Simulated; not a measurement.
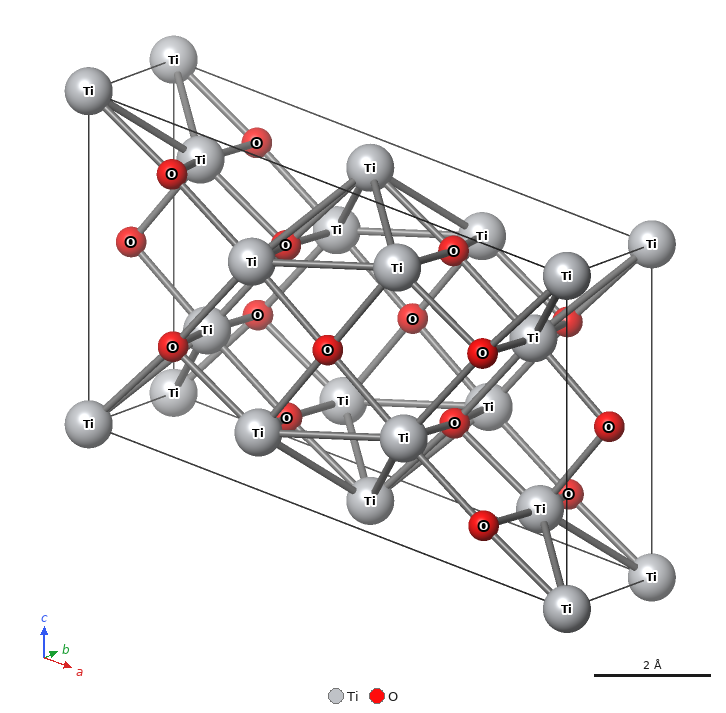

View slightly off an axis, drawn as a ball-and-stick model. The edges of the conventional unit cell are marked. Cell: a = 9.30 Å, b = 4.13 Å, c = 5.83 Å, α = 90.00°, β = 107.41°, γ = 90.00°.

Its origin is a structure as deposited in the Crystallography Open Database. Earlier steps of the study, as a rule a relaxation of our own, may have changed the cell and positions, so they can lie some per cent off the listed ones. It went into a calculation with the program.

### Explain the picture.

The formula is TiO. It takes space group C2/m (No. 12) on a base-centred monoclinic lattice. Cell content: 10 Ti, 10 O, that is 10 formula units. Coordination numbers (contacts within bonding distance): Ti 9 to 12 (mean 9.6) and O 4 to 5 (mean 4.8). Some metal-metal contacts may not be counted.

Results below were computed with DFT r2SCAN, scalar-relativistic, plane waves, PAW; the settings were a cutoff energy of 500 eV, k-points about 0.19 Å⁻¹ apart, Gaussian smearing of 0.1 eV, no spin polarisation.

### Is the electronic structure metallic or gapped?

No gap: in this calculation bands cross the Fermi level.

### What net charge does each kind of atom have (Bader)?

Ti +1.04 to +1.50 e; O -1.41 to -1.34 e.

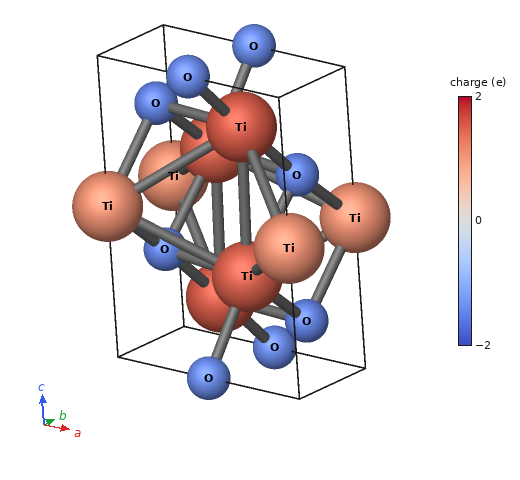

The atoms coloured by those charges. The run's cell of 10 atoms is drawn in a reduced setting, so axes and origin can differ from the first picture.

### Is the structure relaxed at this level of theory?

Yes. All forces vanish to within 0.01 eV/Å. The pressure is 0.0 GPa, close to zero.

Cost: the r2SCAN single point behind this (10 atoms in its input) took 9.9 min of wall time on 2 threads of Intel Xeon at 2.5 GHz (Skylake/Cascade Lake), with a peak memory of 2.9 GiB. Command: `dft run input.yaml --threads 2 --pin off --max-ram 5120MiB --backend cpu --events-out ev --progress --plain --runs-dir out`. The host was shared, so the time is rough. The program was a development build.
